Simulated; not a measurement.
BaTiO3, space group Pm-3m (No. 221), a = 3.878 Å, b = 3.878 Å, c = 3.878 Å, α = 90.00°, β = 90.00°, γ = 90.00°

```csv
site,Wyckoff,x,y,z
Ba,1a,0.0000,0.0000,0.0000
Ti,1b,0.5000,0.5000,0.5000
O,3c,0.5000,0.5000,0.0000
```

Source: coordinates from a relaxation (final pressure about 20 GPa) with the program, DFT, PAW plane waves, r2scan+U.

Q: Describe the coordination of Ti.

A: TiO6: an essentially ideal octahedron (coordination number 6, S = 0.00; next best trigonal prism, S = 16.7). Bonds: 6 × Ti–O 1.94 Å. The next neighbour, not counted, lies at 3.36 Å.

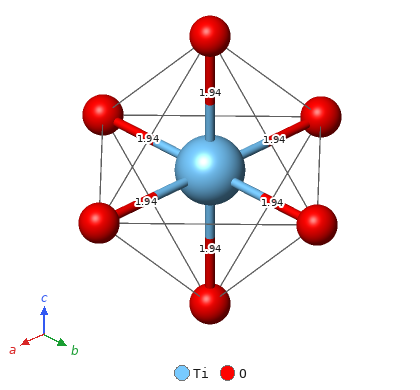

The polyhedron about Ti. Continuous shape measures are computed against ideal polyhedra (0 is ideal; above about 3 the distortion is strong).

Run time: the run behind this (10 atoms in its input) took 2.8 min of wall time on 2 threads of Intel Xeon Platinum 8488C (Sapphire Rapids), with a peak memory of 0.89 GiB. The host was shared with other jobs. The program was a development build.
